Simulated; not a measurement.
# NaRhO2: properties at the relaxed cell

The task, for NaRhO2: see how the gap depends on the functional.

Method: DFT PBE, scalar-relativistic, plane waves, PAW.

1 further run of the same task is left out (set aside as unsound or not needed).

### Step 1. The starting structure

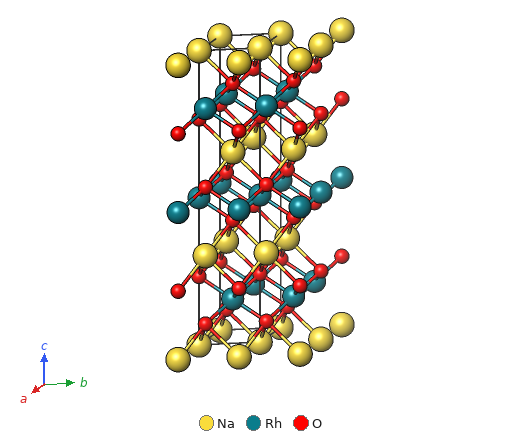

The starting structure, seen slightly off an axis (sodium yellow, rhodium blue, oxygen red). 2×2×1 cells are drawn. Atoms on the faces are drawn again on the opposite ones. The cell drawn here is the conventional one.

As a file:

```xyz
4
Lattice="1.5784 0.9113 5.1653 -1.5784 0.9113 5.1653 0.0000 -1.8226 5.1653" Properties=species:S:1:pos:R:3 pbc="T T T"
Na    0.0000    0.0000    0.0000
Rh    0.0000    0.0000    7.7479
O     0.0000    0.0000    3.6004
O     0.0000    0.0000   11.8954
```

This cell was relaxed beforehand with the same method: volume 11.14 Å³/atom, gap on the mesh 1.25 eV.

### Step 2. The same geometry with r2SCAN

input.yaml reads:

```yaml
crystal:
  lattice:
    - [1.5784141814, 0.9112978525, 5.1652623822]
    - [-1.5784141814, 0.9112978525, 5.1652623822]
    - [0.0, -1.8225957051, 5.1652623822]
  atoms:
    - { symbol: Na, position: [0.0, 0.0, 0.0] }
    - { symbol: Rh, position: [0.5, 0.5, 0.5], spin: 1.0 }
    - { symbol: O, position: [0.2323443011, 0.2323443011, 0.2323443011] }
    - { symbol: O, position: [0.7676556989, 0.7676556989, 0.7676556989] }
basis:
  ecutwfc: 500
kpoints:
  mp_grid: { grid: [12, 12, 12] }
  band_path:
    path:
      - [[0.0, 0.0, 0.0], [0.5, 0.5, 0.5], [0.81258206, 0.18741794, 0.5]]
      - [[0.5, -0.18741794, 0.18741794], [0.5, 0.0, 0.0], [0.0, 0.0, 0.0], [0.34370897, -0.34370897, 0.0]]
      - [[0.65629103, 0.0, 0.34370897], [0.5, 0.0, 0.5], [0.0, 0.0, 0.0]]
    npoints: 14
hamiltonian:
  xc: r2scan
scf:
  occupations: { method: gaussian, width: 0.02 }
  n_extra_bands: 10
output:
  forces: true
  stress: true
  eigenvalues: true
  populations: true
  dos: { projected: true, de: 0.02, nscf_kmesh: { grid: [18, 18, 18] } }
  bader: true
  write_density: true
  write_potential: true
  elf: true
  volumetric_format: npy
magnetization:
  spin_polarized: true
```

Run with:

```sh
$ dft run input.yaml --threads 1 --pin off --max-ram 2560MiB --backend cpu --events-out ev --progress --plain --runs-dir out
```

Log:

```text
Warning: RAYON_NUM_THREADS=1 ignored (pool sized by the plan → 1); use --threads N
basis.fft_grid_basis auto: the FFT boxes are laid along the combinations [[1, -1, 0], [0, 1, 0], [0, -1, 1]] of the cell's own vectors, 3.157, 5.477 and 3.157 Å long. The dense box has 24×40×24 points. Along the cell's own vectors, as sized, it would have 40×40×40, 2.78 times as many. Of the 12 symmetry operations that the crystal satisfies within crystal.symmetry.tolerance (time reversal apart; of a slab, those that keep its plane) the dense box along the cell's own vectors carries 12, and the one as laid loses 8 of those. basis.fft_grid_basis: typed keeps the cell's own vectors: state it where this run's energies or levels are differenced outside the engine with another run's, or held beside a run that keeps those vectors. Those combinations have planes normal to reciprocal vector 3, as the cell's own vectors have. Each planar average written beside output.write_density, output.write_potential has a row for each plane of the box: 24. The volumetric files lie along those combinations, not along the cell's own vectors: a cube or XSF file states them, and fields.json those of NumPy files.
scf.n_extra_bands = 10 over 19 filled bands (N_el = 38.0): the run solves 29 bands
Engine: dft, aarch64-unknown-linux-gnu
Pseudopotentials: kind: paw
Pseudopotential: Na, paw, valence charge 9, recommended cutoff 500 eV (meta_gga), Na.paw
Pseudopotential: Rh, paw, valence charge 17, recommended cutoff 500 eV (meta_gga), Rh.paw
Pseudopotential: O, paw, valence charge 6, recommended cutoff 500 eV (meta_gga), O.paw
Functional definition: r2SCAN
  parameter k0 = 0.174
  parameter k1 = 0.065
  parameter a1 = 4.9479
  exchange = r2scan_x(k0 = k0, k1 = k1, a1 = a1)
  correlation = r2scan_c
Crystal: 4 atoms, lattice volume = 44.578 Å³
Basis set: ecut = 500 eV, 1105 PW (Γ), FFT grids on a1−a2, a2, −a2+a3, exchange–correlation on 96×160×96 points (64 copies of the dense FFT grid, shifted against one another)
Bands: 29, of which v1, the nominal top of the filled ones, is band 19 counted from 1 (18 counted from 0)
Symmetry: 12 space group operations
Space group: R-3m (ITA 166), of the structure as read, at distance tolerance 3.5e-5 Å
Magnetic group: BNS 166.97 (UNI 1327), of the structure as read, at distance tolerance 3.5e-5 Å
k-points: 189 of 1728
Non-local potential: Na, projectors of the file, l = 0: 3, l = 1: 2, l = 2: 1
Non-local potential: Rh, projectors of the file, l = 0: 3, l = 1: 2, l = 2: 2, l = 3: 1
Non-local potential: O, projectors of the file, l = 0: 2, l = 1: 2, l = 2: 1
PAW form: soft (Blöchl's): semilocal exchange-correlation on the pseudo side does not see the compensation charge
PAW frozen core: Na, regenerated for the run's functional (the file was generated under x = pbe(κ = 0.804, μ = 0.2195149727645171), c = pbe(β = 0.06672455060314922))
PAW frozen core: Rh, regenerated for the run's functional (the file was generated under x = pbe(κ = 0.804, μ = 0.2195149727645171), c = pbe(β = 0.06672455060314922))
PAW frozen core: O, regenerated for the run's functional (the file was generated under x = pbe(κ = 0.804, μ = 0.2195149727645171), c = pbe(β = 0.06672455060314922))
PAW one-centre angular grid: Na, 302 points (default); XC on 339 of its mesh's 2595 points in the sphere
PAW one-centre angular grid: Rh, 590 points (default); XC on 160 Gauss nodes
PAW one-centre angular grid: O, 302 points (default); XC on 160 Gauss nodes
Initial density: superposition of atomic densities (chi_scale 0.1, normalization cell, long waves kept (reshape's long-wave potential 0.17 eV rms))
Starting moments: Σ|m| = 1 μB on 1 of 4 sites
Initial wavefunctions: pseudopotential atomic-orbital guess
Functional: x = r2scan, c = r2scan; τ floored in thin density (d = 2e-4 eV/Å³)
SCF iter   1: F=—  HF=-9041.778249 eV  |F-HF|=—  |Δ(HF+E_count)|=         —  Δρ=7.98e-2 (↑7.98e-2 ↓7.18e-2)  dr2=6.87e0  dr2_τ=8.37e-2  dr2_m=1.90e-1  M=0.136 μB ∫|m|=0.478 μB  β_m=0.35  ethr=3.10e-3  ⟨swp⟩=5.2  Hψ=46608  notcnv=0
Mixer restart at iter 1: flushing history
preconditioner: auto → Kerker (q_TF=auto, 2.657 Å⁻¹)  [metal: Δε(μ)=0.000 eV  Ē_g=16.458 eV  σ=0.020 eV  W_gap=0.01  n_scr=16 (ndim 8)  ℏωp=26.1 eV  f_vac=0.000  D(μ)=4.94/eV (n_scr^D=60)]
spin=Collinear: Kerker preconditioning applied to the charge; magnetization (m = ρ↑ − ρ↓) channel mixes plain (no charge-response kernel on spin).
SCF iter   2: F=—  HF=-9041.768047 eV  |F-HF|=—  |Δ(HF+E_count)|=   1.02e-2  Δρ=6.10e-2 (↑6.10e-2 ↓5.44e-2)  dr2=4.20e0  dr2_τ=2.53e-2  dr2_m=1.41e-1  M=0.000 μB ∫|m|=0.384 μB  β_m=0.30  ethr=3.10e-3  ⟨swp⟩=2.0  Hψ=16291  notcnv=0  defer=1569  κ⁻¹=1.0e0(r=1)
preconditioner: auto → none  [insulator: Δε(μ)=0.206 eV  Ē_g=16.565 eV  σ=0.020 eV  W_gap=1.00  n_scr=16 (ndim 8)  ℏωp=26.1 eV  f_vac=0.000  D(μ)=0.00/eV (n_scr^D=0)  ε∞_Penn≈3.5]
SCF iter   3: F=—  HF=-9041.217598 eV  |F-HF|=—  |Δ(HF+E_count)|=   5.50e-1  Δρ=1.47e-2 (↑1.27e-2 ↓1.47e-2)  dr2=2.99e-1  dr2_τ=8.83e-3  dr2_m=7.32e-3  M=0.000 μB ∫|m|=0.181 μB  β_m=0.30  ethr=3.10e-3  ⟨swp⟩=3.0  Hψ=21347  notcnv=0  defer=1569  κ⁻¹=3.6e-2(r=2)
SCF iter   4: F=—  HF=-9041.178949 eV  |F-HF|=—  |Δ(HF+E_count)|=         —  Δρ=8.75e-3 (↑8.58e-3 ↓8.75e-3)  dr2=5.99e-2  dr2_τ=1.53e-3  dr2_m=9.39e-3  M=0.000 μB ∫|m|=0.102 μB  β_m=0.30  ethr=7.87e-4  ⟨swp⟩=2.4  Hψ=16644  notcnv=0  defer=1460
Mixer restart at iter 4: flushing history
SCF iter   5: F=—  HF=-9041.193985 eV  |F-HF|=—  |Δ(HF+E_count)|=   1.50e-2  Δρ=6.58e-3 (↑5.78e-3 ↓6.58e-3)  dr2=2.56e-2  dr2_τ=6.04e-4  dr2_m=6.09e-3  M=0.000 μB ∫|m|=0.086 μB  β_m=0.30  ethr=1.58e-4  ⟨swp⟩=2.0  Hψ=13282  notcnv=0  defer=1460  κ⁻¹=1.0e0(r=1)
SCF iter   6: F=—  HF=-9041.221723 eV  |F-HF|=—  |Δ(HF+E_count)|=   2.77e-2  Δρ=2.74e-3 (↑2.22e-3 ↓2.74e-3)  dr2=1.96e-3  dr2_τ=8.80e-5  dr2_m=1.93e-3  M=0.000 μB ∫|m|=0.052 μB  β_m=0.30  ethr=6.74e-5  ⟨swp⟩=2.0  Hψ=20096  notcnv=0  defer=1460  κ⁻¹=6.1e-2(r=2)
SCF iter   7: F=—  HF=-9041.228034 eV  |F-HF|=—  |Δ(HF+E_count)|=   6.31e-3  Δρ=1.84e-3 (↑1.27e-3 ↓1.84e-3)  dr2=5.19e-4  dr2_τ=2.39e-5  dr2_m=8.50e-4  M=0.000 μB ∫|m|=0.037 μB  β_m=0.30  ethr=5.17e-6  ⟨swp⟩=2.0  Hψ=20085  notcnv=0  defer=1460  κ⁻¹=1.7e-2(r=3)
SCF iter   8: F=—  HF=-9041.230113 eV  |F-HF|=—  |Δ(HF+E_count)|=   2.08e-3  Δρ=8.80e-4 (↑7.08e-4 ↓8.80e-4)  dr2=6.57e-5  dr2_τ=5.47e-6  dr2_m=2.31e-4  M=0.000 μB ∫|m|=0.020 μB  β_m=0.30  ethr=1.37e-6  ⟨swp⟩=2.0  Hψ=20220  notcnv=0  defer=1460  κ⁻¹=1.3e-3(r=4)
SCF iter   9: F=—  HF=-9041.230267 eV  |F-HF|=—  |Δ(HF+E_count)|=   1.54e-4  Δρ=3.53e-4 (↑3.53e-4 ↓3.14e-4)  dr2=1.48e-5  dr2_τ=1.27e-6  dr2_m=3.84e-5  M=0.000 μB ∫|m|=0.009 μB  β_m=0.30  ethr=1.73e-7  ⟨swp⟩=2.0  Hψ=18144  notcnv=0  defer=1460  κ⁻¹=2.7e-4(r=5)
SCF iter  10: F=—  HF=-9041.230294 eV  |F-HF|=—  |Δ(HF+E_count)|=   2.71e-5  Δρ=1.83e-4 (↑1.83e-4 ↓1.31e-4)  dr2=9.10e-6  dr2_τ=3.25e-7  dr2_m=6.23e-6  M=0.000 μB ∫|m|=0.004 μB  β_m=0.30  ethr=3.88e-8  ⟨swp⟩=2.0  Hψ=18144  notcnv=0  defer=1460  κ⁻¹=9.1e-5(r=6)
SCF iter  11: F=—  HF=-9041.230325 eV  |F-HF|=—  |Δ(HF+E_count)|=   3.11e-5  Δρ=6.12e-5 (↑5.84e-5 ↓6.12e-5)  dr2=1.20e-6  dr2_τ=5.78e-8  dr2_m=1.00e-6  M=0.000 μB ∫|m|=0.001 μB  β_m=0.30  ethr=2.40e-8  ⟨swp⟩=2.0  Hψ=17259  notcnv=0  defer=1460  κ⁻¹=2.2e-5(r=7)
SCF iter  12: F=—  HF=-9041.230328 eV  |F-HF|=—  |Δ(HF+E_count)|=   3.35e-6  Δρ=2.51e-5 (↑2.32e-5 ↓2.51e-5)  dr2=2.13e-7  dr2_τ=9.93e-9  dr2_m=8.66e-8  M=0.000 μB ∫|m|=0.000 μB  β_m=0.30  ethr=3.15e-9  ⟨swp⟩=2.0  Hψ=17404  notcnv=0  defer=1460  κ⁻¹=4.1e-6(r=8)
SCF iter  13: F=—  HF=-9041.230329 eV  |F-HF|=—  |Δ(HF+E_count)|=   7.35e-7  Δρ=1.46e-5 (↑1.42e-5 ↓1.46e-5)  dr2=5.76e-8  dr2_τ=3.27e-9  dr2_m=3.21e-8  M=0.000 μB ∫|m|=0.000 μB  β_m=0.30  ethr=5.61e-10  ⟨swp⟩=2.3  Hψ=14810  notcnv=0  defer=1460  κ⁻¹=1.1e-6(r=8)
SCF iter  14: F=—  HF=-9041.230329 eV  |F-HF|=—  |Δ(HF+E_count)|=   2.55e-7  Δρ=2.62e-6 (↑2.40e-6 ↓2.62e-6)  dr2=1.08e-9  dr2_τ=1.00e-10  dr2_m=1.44e-9  M=0.000 μB ∫|m|=0.000 μB  β_m=0.30  ethr=1.52e-10  ⟨swp⟩=2.0  Hψ=17319  notcnv=0  defer=1460  κ⁻¹=3.8e-7(r=8)
SCF iter  15: F=—  HF=-9041.230329 eV  |F-HF|=—  |Δ(HF+E_count)|=  7.69e-10  Δρ=1.36e-6 (↑1.36e-6 ↓1.35e-6)  dr2=4.15e-10  dr2_τ=3.06e-11  dr2_m=4.21e-10  M=0.000 μB ∫|m|=0.000 μB  β_m=0.30  ethr=2.84e-12  ⟨swp⟩=2.0  Hψ=17666  notcnv=0  defer=1460  κ⁻¹=5.3e-7(r=8)
SCF iter  16: F=—  HF=-9041.230329 eV  |F-HF|=—  |Δ(HF+E_count)|=   1.26e-9  Δρ=4.96e-7 (↑4.96e-7 ↓4.69e-7)  dr2=4.70e-11  dr2_τ=2.79e-12  dr2_m=5.51e-11  M=0.000 μB ∫|m|=0.000 μB  β_m=0.30  ethr=1.09e-12  ⟨swp⟩=2.0  Hψ=17955  notcnv=0  defer=1460  κ⁻¹=1.2e-7(r=8)
SCF iter  17: F=-9041.230329 eV  HF=-9041.230329 eV  |F-HF|=5.46e-12  |Δ(HF+E_count)|=  4.00e-11  Δρ=1.71e-7 (↑1.71e-7 ↓1.60e-7)  dr2=6.48e-12  dr2_τ=4.04e-13  dr2_m=4.29e-12  M=0.000 μB ∫|m|=0.000 μB  ethr=1.00e-12  ⟨swp⟩=10.3  Hψ=68999  notcnv=0
SCF 1 converged in 17 iterations: F = -9041.230329 eV  dr2 = 6.48e-12
WARN: the starting moments were not kept: the SCF closed with an absolute magnetisation of 2.2e-6 μB, where they sum to 1 μB in size (1 site). That is at most 0.1 of that sum. Measured as dr2_m measures the in/out step, that magnetisation stands 1.5e-12 eV from none, at or under the dr2_threshold of 1.0e-7 eV: it is no larger than a step whose dr2_m would equal this threshold. The system may hold no moment; this SCF shows only that its start led to no more than that. To try another start: raise the starting moments (crystal.atoms[].spin, magnetization.per_species, magnetization.initial_magnetization, or on a non-collinear deck that types none of these the spinor_matrix: blocks that start its atoms; where the total moment is fixed, keep their sum and leave initial_magnetization as it is; typed ones take the place of any that the run laid by itself, positive ones on a crystal's lanthanoids without a Hubbard term where scf.initial_density.shell_occupations: [] is typed) or, if the notice of its spin-set hold's release reads "site moments contracting" or "site moments show no strong build", lengthen the hold (scf.mixing.spin_hold: { on: { confirm: 4 } }). Each may lead to a state that holds a moment. A second SCF, from the converged charge density, with the starting moments and any scf.initial_density.shell_occupations laid on it anew, would have followed, and was not run: the deck does not ask for one (magnetization.retry_lost_moments is false, the default). To let it run, set magnetization.retry_lost_moments: true and run the deck again, where that key's refused combinations let it; where memory then withholds it, that run's warning says so.
this state was not tested for a lower state beside it, because the mixer in use, unlike msr1, does not test its closes by its own steps (another_mixer; see scf.mixing.algorithm and scf.lower_state_search)
NSCF: frozen V_eff on 101 k-points
NSCF: frozen V_eff on 580 k-points
SCF converged after 17 iterations
Magnetization: 0.0000 μB (19.0000 up, 19.0000 down)
Absolute magnetization: 0.0000 μB (∫|ρ↑−ρ↓|, with the PAW one-centre terms)
Spin contamination: 0.0000 ħ² per cell (⟨S²⟩ above its minimum at these occupations)
Per-site moments (μB) at R_I (Å): [(3.566150666599119e-8, 0.9909260888803048), (-4.507990992462411e-7, 0.8610904277555944), (1.0142860470400725e-7, 0.8610904277555944), (1.0142860466626845e-7, 0.8610904277555944)]
Free energy (F): -9041.230329 eV
Harris-Foulkes:  -9041.230329 eV  (|F-HF|=5.46e-12)
Internal energy: -9041.230329 eV  (E = F + TS)
E sigma→0 (E₀):  -9041.230329 eV
Fermi energy:    11.548266 eV
--- Per-component energies (eV) ---
  E_band       = -429.218805
  E_kinetic    = 1043.615041
  E_local      = -3957.622641  (includes V_loc(G=0)·N_el)
  E_nonlocal   = 567.617215
  E_hartree    = 1428.474492
  E_xc         = -399.442849
  E_vxc        = -578.089790  (∫ρ·V_xc dr)
  E_paw        = -4191.567567  (= ΣΔE_a)
  E_vpaw       = -400.553300  (= ΣTr[D̂ρ^β])
  E_aug_tail   = 0.002425  (compensation charges beyond the density's cutoff)
  E_vtau       = 38.863304  (kinetic-family band-sum trace: ∫τ·v_τ [+ j·A + Jᵃ·Aᵃ] dr)
  E_ewald      = -3531.846335
  E_core_change = -0.460109  (= ΣΔE_core)
  E_smearing   = -0.000000  (= −TS)
  E_closure    = -0.000000  (closes the sum)
  Σ components = -9041.230329   (vs F -9041.230329, Δ=0.00e0)
--- Forces (eV/Å), atoms counted from 1 ---
  atom   1  Na    -0.00000000     0.00000000     0.00000000
  atom   2  Rh    -0.00000000     0.00000000    -0.00000000
  atom   3  O      0.00000000     0.00000000    -0.03805036
  atom   4  O     -0.00000000    -0.00000000     0.03805036
  max |Σ_I F_I| component: 6.94e-18 eV/Å
--- Stress (GPa, compression-positive) ---
       -5.699115      -0.000000       0.000000
       -0.000000      -5.699115      -0.000000
        0.000000      -0.000000      -3.702450
  P = ⅓ Tr σ = -5.0336 GPa (-50.336 kbar)
--- Band table (eV; the first three rows and the last of 378) ---
  k-point 0 ↑: bands = ["-70.0078", "-42.5881", "-37.0928", "-37.0928", "-36.9649", "-13.0760", "-12.9625", "-12.9625", "-9.4649", "-8.0626", "4.1351", "4.5824", "4.5824", "8.1546", "8.1546", "8.1692", "8.9965", "8.9965", "10.6742", "13.7169", "13.7169", "14.3348", "18.4148", "21.0219", "27.1449", "27.2455", "27.2455", "28.5763", "28.5763"]
  k-point 1 ↑: bands = ["-70.0072", "-42.5873", "-37.1014", "-37.0947", "-36.9635", "-13.0715", "-12.9753", "-12.9646", "-9.4012", "-8.0948", "4.2396", "4.5893", "4.6475", "7.6384", "7.8622", "8.1937", "9.2437", "9.2841", "10.6801", "13.5017", "13.6740", "14.6544", "18.7046", "21.1002", "26.4463", "26.5901", "27.4280", "28.5105", "29.0066"]
  k-point 2 ↑: bands = ["-70.0054", "-42.5852", "-37.1248", "-37.1001", "-36.9594", "-13.0590", "-13.0093", "-12.9706", "-9.2279", "-8.1784", "4.4519", "4.7071", "4.8222", "6.7353", "7.4246", "8.2265", "9.5030", "9.6935", "10.6597", "13.0240", "13.5808", "15.5032", "19.3254", "21.3501", "25.1585", "25.5713", "27.8746", "28.4166", "29.4080"]
  k-point 188 ↓: bands = ["-70.0078", "-42.5882", "-37.0928", "-37.0928", "-36.9648", "-13.0989", "-12.9626", "-12.9626", "-9.2758", "-8.2571", "4.6093", "4.6093", "4.7737", "7.0071", "8.0815", "8.0815", "9.0069", "9.0069", "10.6664", "13.7732", "13.7732", "16.4123", "16.9224", "20.5383", "26.7811", "26.7811", "27.9327", "30.1994", "30.1994"]
--- Löwdin populations: 4 sites ---
  site symbol       q [e]    m [muB]
     0     Na      8.2372     0.0000
     1     Rh     15.9779    -0.0000
     2      O      6.8272     0.0000
     3      O      6.8272     0.0000
  spilling = 0.003433 (of n_electrons = 38.000000)
--- Bader charges: 4 sites ---
  site symbol  charge [e]  shift [e]    m [muB]
     0     Na      0.8763     0.0007     0.0000
     1     Rh      1.2709     0.0041     0.0000
     2      O     -1.0736     0.0024     0.0000
     3      O     -1.0736     0.0024     0.0000
  estimated error of the sums over rays = 4.7e-4 e
```

Wall time 3.3 min (1 thread of Arm Neoverse V2, shared host); peak memory 1 GiB.

By site:

| atom | Löwdin electrons | Bader charge (e) | Bader volume (Å³) |
| --- | --- | --- | --- |
| Na1 | 8.24 | +0.88 | 7.8 |
| Rh2 | 15.98 | +1.27 | 12.8 |
| O3 | 6.83 | -1.07 | 12.0 |
| O4 | 6.83 | -1.07 | 12.0 |

From bands.tsv, the levels nearest the gap at the path's corners, in eV from the valence-band top:

```
point  band 18 up  band 18 dn  band 19 up  band 19 dn  band 20 up  band 20 dn  band 21 up  band 21 dn
    Γ       -1.71       -1.71       -0.03       -0.03        3.01        3.01        3.01        3.01
    T       -1.70       -1.70       -0.04       -0.04        3.07        3.07        3.07        3.07
   H2       -0.45       -0.45       -0.33       -0.33        2.24        2.24        2.37        2.37
   H0       -0.45       -0.45       -0.33       -0.33        2.24        2.24        2.37        2.37
    L       -0.95       -0.95       -0.54       -0.54        2.15        2.15        2.92        2.92
    Γ       -1.71       -1.71       -0.03       -0.03        3.01        3.01        3.01        3.01
   S0       -0.41       -0.41       -0.34       -0.34        2.26        2.26        2.34        2.34
   S2       -0.41       -0.41       -0.34       -0.34        2.26        2.26        2.34        2.34
    F       -0.95       -0.95       -0.57       -0.57        2.28        2.28        2.95        2.95
    Γ       -1.71       -1.71       -0.03       -0.03        3.01        3.01        3.01        3.01
```

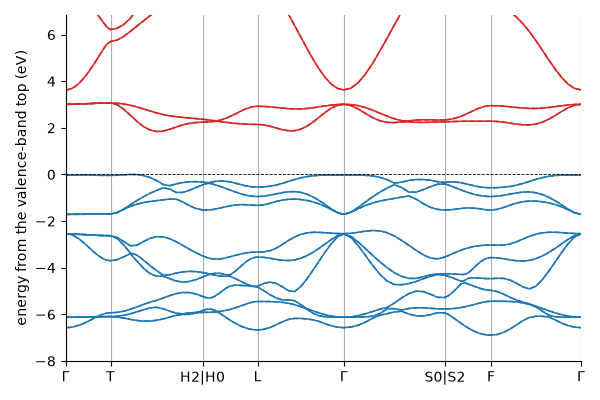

Bands along the path; filled bands blue, empty bands red. Spin down is dashed. Deeper bands lie below the window drawn.

States per cell in windows of 1 eV, from dos.tsv and pdos.tsv (zero at the valence-band top):

| from | to | total | Rh 4d | O 2p |
| --- | --- | --- | --- | --- |
| -6 | -5 | 3.46 | 1.06 | 2.25 |
| -5 | -4 | 3.11 | 0.72 | 2.24 |
| -4 | -3 | 2.18 | 0.28 | 1.83 |
| -3 | -2 | 1.20 | 0.05 | 1.12 |
| -2 | -1 | 2.12 | 1.72 | 0.34 |
| -1 | 0 | 3.76 | 2.81 | 0.88 |
| 0 | 1 | 0.12 | 0.07 | 0.04 |
| 1 | 2 | 0.40 | 0.24 | 0.09 |
| 2 | 3 | 3.54 | 2.07 | 1.24 |
| 3 | 4 | 0.07 | 0.03 | 0.03 |
| 4 | 5 | 0.10 | 0.00 | 0.01 |
| 5 | 6 | 0.23 | 0.01 | 0.04 |
| 6 | 7 | 0.45 | 0.01 | 0.07 |

A further 22 or so states lie below the table's range.

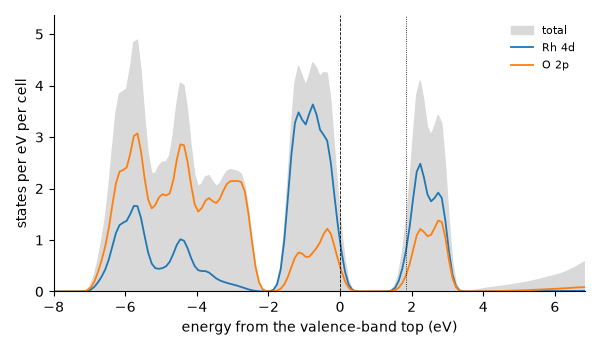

Total and projected density of states, smoothed over about 0.40 eV. The dotted line marks the lowest empty level found on the path.

The maps below are laid out on this run's own conventional cell (a, b, c = 3.157, 3.157, 15.496 Å).

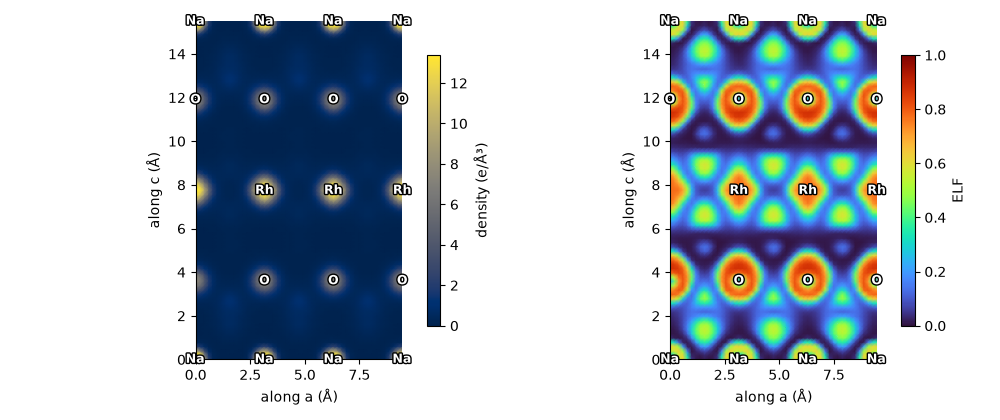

Density (left) and ELF (right) in a lattice plane of the grid's cell (edges 3.16 and 15.50 Å, at 0.000 of the third edge), which holds Na and Rh and O. Only atoms in the plane are labelled; the density scale stops at 13.38 e/Å³. Both are smooth fields of the valence electrons: close to the nuclei they are not physical.

Outside the cores ELF peaks at 0.87 beside O, off the lines to its neighbours, 0.6 Å from O; 0.85 on the O–Rh line, 0.7 Å from O; 0.84 in the shell around O, 0.6 Å from O.

(Continued in part 2 of 4.)
